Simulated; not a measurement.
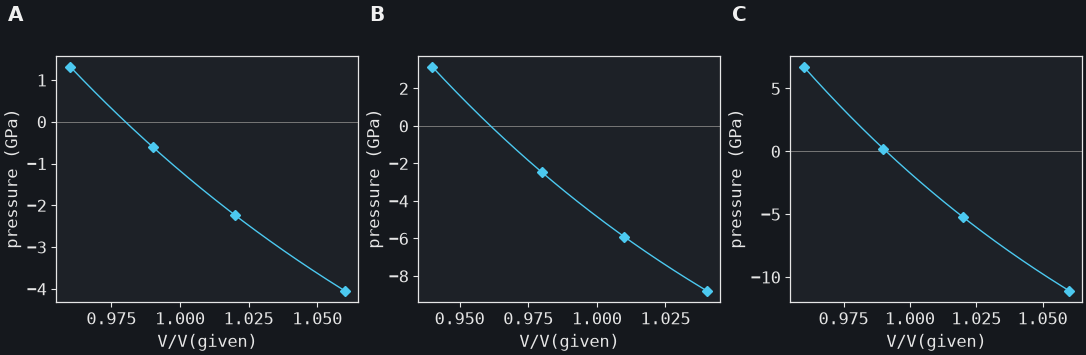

Each panel shows the pressure against V/V(given) for one of these solids: Cu₃N, Pm-3m (No. 221), 13.9 Å³/atom; RbScS₂, R-3m (No. 166), 24.0 Å³/atom; YPt₃, Pm-3m (No. 221), 16.9 Å³/atom.

Method: periodic Kohn-Sham DFT of a crystal at fixed atoms, scaled to the stated factor times the given cell; pressure positive in compression, energy less spherical unpolarised free atoms. Level: PBEsol.

Question: Match the panels to the solids.

Answer: A is RbScS₂ (pressure from −4.044 GPa to 1.319 GPa); B is Cu₃N (pressure from −8.8 GPa to 3.2 GPa); C is YPt₃ (pressure from −11.1 GPa to 6.7 GPa).

For Cu₃N, limits of the calculation: small gap, it may come from the mesh.

For RbScS₂, limits of the calculation: PAW files made with PBE; the atomic fractions, and in a volume scan the shape, are frozen while scaling, which makes layered, chain and framework solids too stiff.

For YPt₃, limits of the calculation: field gradient without spin-orbit coupling on heavy atoms; no gap: field gradients move with the k mesh; no spin-orbit coupling on heavy atoms.

Run times: 12 timed runs behind this (inputs of 4 atoms) took 12 to 18 s of wall time each (median 14 s), on one thread of AMD EPYC 7R43 (Zen 3) or Intel Xeon 6975P-C (Granite Rapids). The hosts were shared with other jobs. The program was a development build.
